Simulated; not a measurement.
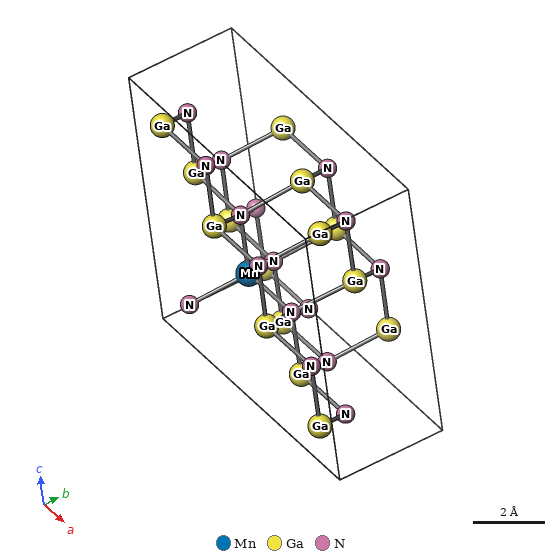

View slightly off an axis, drawn as a ball-and-stick model. The parallelepiped is the supercell. The host is GaN, in a cell of 32 sites, and the cell carries a charge of +1.

**How does this supercell depart from the perfect host?**

Manganese on a gallium site (a substitutional impurity). It is bonded to four N in a tetrahedral arrangement at about 1.9 Å.

Calculation details: unnamed code, DFT PBE, scalar-relativistic, plane waves, PAW; plane waves up to 420 eV, a 2×2×2 sampling of the Brillouin zone, Gaussian smearing of 0.01 eV, collinear spins.

**Does the defective cell carry a moment?**

Yes, a net moment of 3.0 μB per cell in this solution.

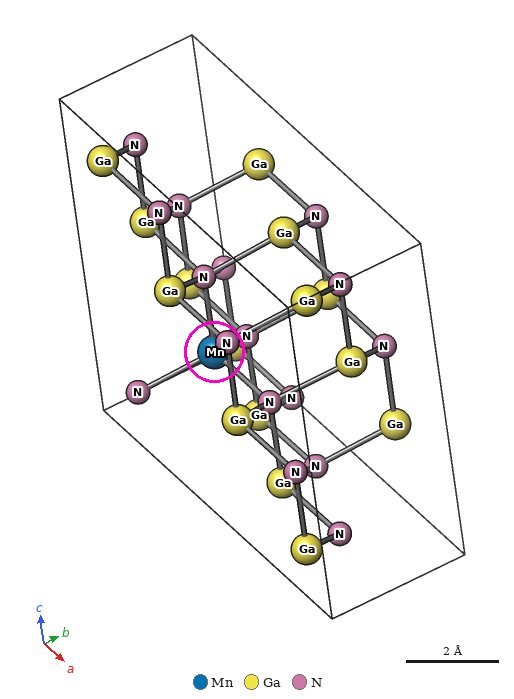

The same cell with a ring at the defect's site.

The atoms were relaxed in the host's cell with the program, DFT PBE, scalar-relativistic, plane waves, PAW.

A run of the PBE relaxation behind this (32 atoms in its input) took 88 s on 4 threads of Arm Neoverse V1, with a peak memory of 1.6 GiB. The machine was shared with other jobs. The program was a development build.
